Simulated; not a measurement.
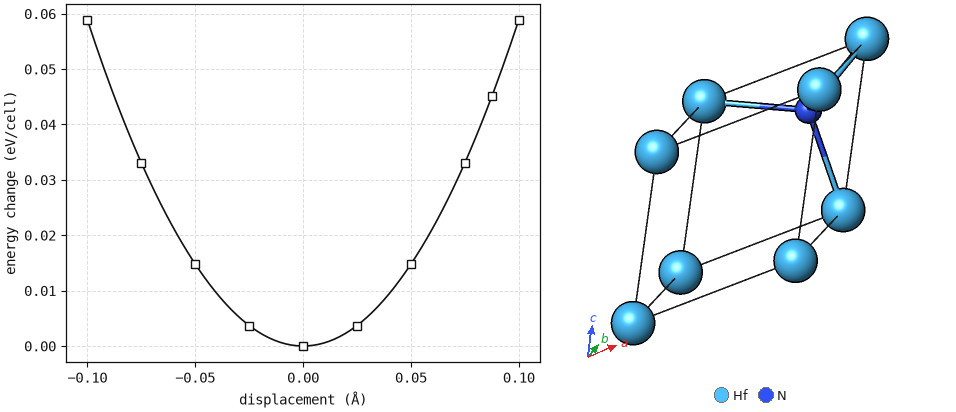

The plot gives the computed energy change against displacement for HfN, space group F-43m (No. 216). The cell is drawn beside the plot.

The given structure:
```
CELL_PARAMETERS angstrom
0.00000 2.45482 2.45482
2.45482 0.00000 2.45482
2.45482 2.45482 0.00000
ATOMIC_POSITIONS crystal
Hf 0.00000 0.00000 0.00000
N 0.75000 0.75000 0.75000
```

Calculation: all atoms of one element of a crystal moved along a line, all else fixed, by plane-wave density functional theory with PAW datasets, free energies less that of the undisturbed cell, pressure positive in compression; scalar-relativistic. Level: r2SCAN, no spin polarisation.

```csv
setting,value
wave cutoff,500 eV
k mesh,16×16×16
occupations,Gaussian
smearing width,0.15 eV
k shift,"(0, 0, 0) (mesh steps)"
start,as given
moved element,Hf
direction,"(0, 0, 1) (Cartesian unit vector)"
```

The points at displacement −0.075, −0.025, 0.05 and 0.1 follow from computed ones by symmetry.

From this curve and the settings, what does the calculation give for the force along the direction (sum over moved atoms) and pressure at the same points?

The force along the direction (sum over moved atoms) falls from 1.18 eV/Å at displacement −0.1000 Å to −1.18 eV/Å at 0.1000 Å, and changes sign near 0.000 Å. The pressure goes from −1.158 GPa at displacement −0.1000 Å to −1.158 GPa at 0.1000 Å, not monotonically, with a low of −2.165 GPa at 0.0000 Å.

```tsv
displacement (Å)	force along the direction (sum over moved atoms) (eV/Å)	pressure (GPa)
-0.1000	1.18	-1.158
-0.0750	0.88	-1.596
-0.0500	0.59	-1.910
-0.0250	0.30	-2.100
0.0000	0.00	-2.165
0.0250	-0.30	-2.100
0.0500	-0.59	-1.910
0.0750	-0.88	-1.596
0.0875	-1.03	-1.393
0.1000	-1.18	-1.158
```

Limits of the calculation: no spin polarisation, a magnetic state may lie lower; reference crystal is not relaxed.

Time and hardware: 6 of the runs behind this (r2SCAN single point; inputs of 2 atoms) took 71 s to 2.2 min of wall time each (median 2.1 min), on one thread of AMD EPYC (Zen 3) or Intel Xeon at 2.5 GHz (Skylake/Cascade Lake). Launch command: `dft run input.yaml --threads 1 --pin off --max-ram 2560MiB --backend cpu --events-out ev --progress --plain --runs-dir out`. The hosts were shared, so the times are rough. The program was a development build.
